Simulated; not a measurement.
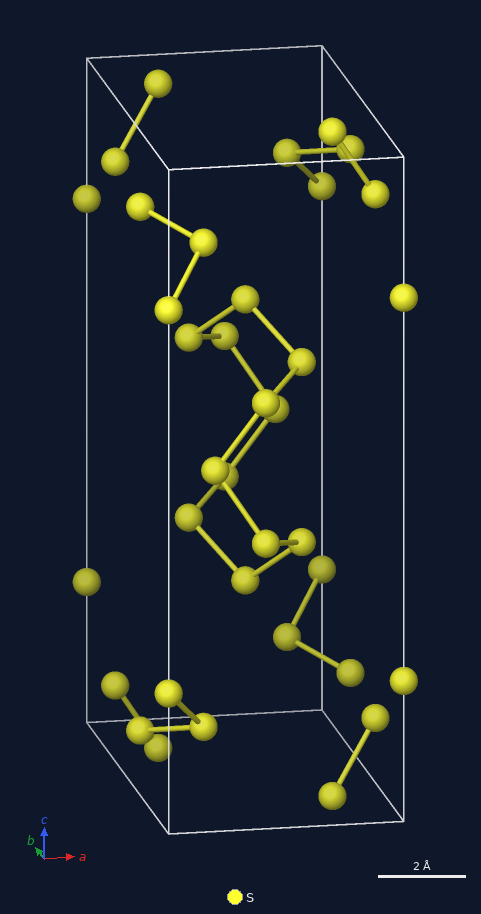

Ball-and-stick representation of a periodic structure, projected slightly off an axis. The wireframe shows the conventional unit cell.

The composition is S.

> What are the neighbours of S?

Each S has two S in a bent arrangement at about 2.1 Å.

> In how many dimensions do the bonds extend?

The bonds build separate S12 groups.

The model was built from a structure listed in the Materials Project. The final geometry of a relaxation with DFT PBE, scalar-relativistic, plane waves, PAW is shown.

The PBE cell relaxation behind this (24 atoms in its input) took 2.2 min (wall time) on one thread (processor not recorded). The program was a development build.
